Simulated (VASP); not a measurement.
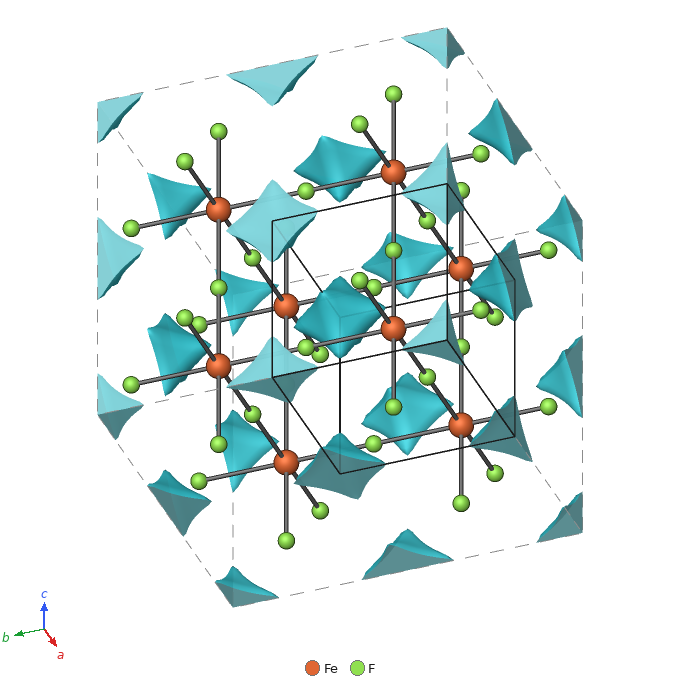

The teal surface encloses the points that the centre of a probe sphere of radius 1.75 Å can occupy in CsFeF3 in space group Pm-3m, computed on a grid of about 0.12 Å (2×2×2 cells shown, view from a free direction; pale faces close the region where the box cuts it).

The atoms' radii are covalent radii (Cordero): Fe 1.32 Å, F 0.57 Å. The Cs atoms were taken out first, so the holes are those of the remaining framework.

The cell is taken from a cell listed in the Materials Project, as set up for an electronic-structure calculation.

```
Cs Fe F
1.0
     4.31177    0.00000    0.00000
     0.00000    4.31177    0.00000
     0.00000    0.00000    4.31177
Cs Fe F
1 1 3
Direct
  0.00000 0.00000 0.00000
  0.50000 0.50000 0.50000
  0.50000 0.00000 0.50000
  0.50000 0.50000 0.00000
  0.00000 0.50000 0.50000
```

Question: Do these regions connect?

Answer: They are isolated pockets that do not connect across cells.

Question: What share of the cell can the probe's centre reach?

Answer: About 2.6 % of the volume (2.1 Å³ of 80.2 Å³).

Question: Give the largest included and the largest free sphere.

Answer: The largest sphere that fits anywhere has a diameter of 4.83 Å; the largest that can travel through the crystal, about 3.2 Å.

Question: How does the connectivity change as the probe shrinks?

Answer: Below a radius of about 1.59 Å the space forms a three-dimensional network. These are grid estimates, good to about 0.05 Å.

Cost: the PBE single point behind this (5 atoms in its input) took 1.7 min of wall time on one MPI rank of Intel Xeon Platinum 8259CL (Skylake/Cascade Lake). Launch command: `mpirun -np 1 vasp_std > vasp.out`. The host was shared, so the time is rough.
